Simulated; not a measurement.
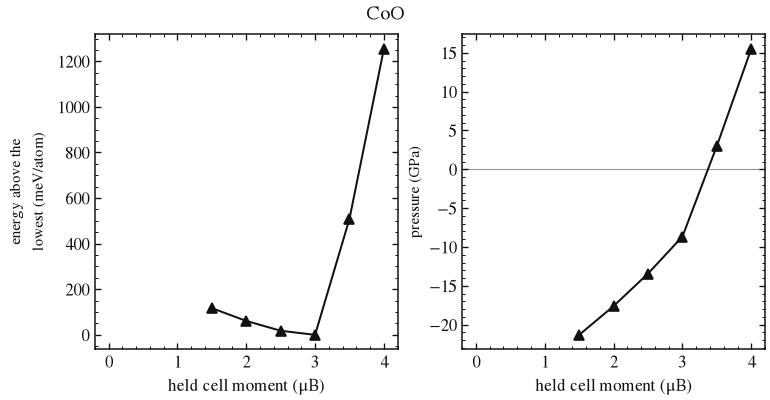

The plot gives the computed energy above the lowest and pressure against held cell moment for CoO, space group I4/mmm (No. 139).

Cell as given: a = 2.998 Å, b = 2.998 Å, c = 2.998 Å, α = 119.60°, β = 119.60°, γ = 90.69°; 2 atoms.

Computed with an electronic-structure code: fixed-spin-moment curve at fixed atoms: the total collinear moment of the cell is held, energies count from the lowest point of the curve, pressure is positive in compression; plane-wave DFT of a periodic cell. Level: PBEsol, collinear spin.

```json
{"setting": "cell charge", "value": "0 e"}
{"setting": "exact exchange fraction", "value": "0"}
{"setting": "potentials", "value": "PAW default"}
{"setting": "wave cutoff", "value": "420 eV"}
{"setting": "k mesh", "value": "20x20x20"}
{"setting": "occupation rule", "value": "Gaussian"}
{"setting": "occupation width", "value": "0.1 eV"}
```

The points at held cell moment 0.0 μB, 0.5 μB and 1.0 μB are left out of the plot. What values does the calculation give there?

```tsv
held cell moment (μB)	energy above the lowest (meV/atom)	pressure (GPa)
0.0	243	-27.3
0.5	220	-26.6
1.0	173	-24.4
```

Keep in mind: one run started without moments.

Run times: 8 timed runs behind this (PBEsol single point; inputs of 2 atoms) needed 8 to 20 s of wall time each (median 17 s), on one thread of Intel Xeon 6975P-C (Granite Rapids). Launch command: `dft run input.yaml --threads 1 --pin off --max-ram 2560MiB --backend cpu --events-out ev --progress --plain --runs-dir out`. The hosts were shared, so the times are rough. The program was a development build.
